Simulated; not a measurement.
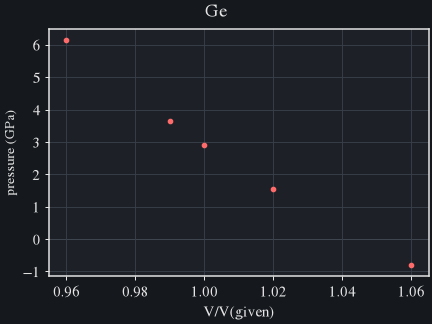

Calculation: periodic Kohn-Sham DFT of a crystal at fixed atoms, scaled to the stated factor times the given cell; pressure positive in compression. Level: PBE.

- method: frozen-core PAW
- relativity: scalar
- k mesh: 11×11×6
- occupations: Fermi–Dirac
- smearing width: 0.05 eV
- wave cutoff: 420 eV
- PAW set: soft_2

Cell as given: a = 3.998 Å, b = 3.998 Å, c = 6.599 Å, α = 90.00°, β = 90.00°, γ = 120.00°; 4 atoms.

Caption: Pressure against V/V(given) for Ge, space group P6_3/mmc (No. 194).

V(given) is 22.83 Å³/atom.

The pressure falls from 6.155 GPa at V/V(given) 0.96 to −0.809 GPa at 1.06, and changes sign near 1.05. The volume at zero pressure from a fit of the pressures is 23.9 Å³/atom. The bulk modulus from that fit is 59.1 GPa.

Keep in mind: no gap: field gradients move with the k mesh; the atomic fractions, and in a volume scan the shape, are frozen while scaling, which makes layered, chain and framework solids too stiff.

Run times: 5 timed runs behind this (inputs of 4 atoms) took 9.9 to 68 s of wall time each (median 10 s), on one thread of Arm Neoverse V1. The hosts were shared, so the times are rough. The program was a development build.
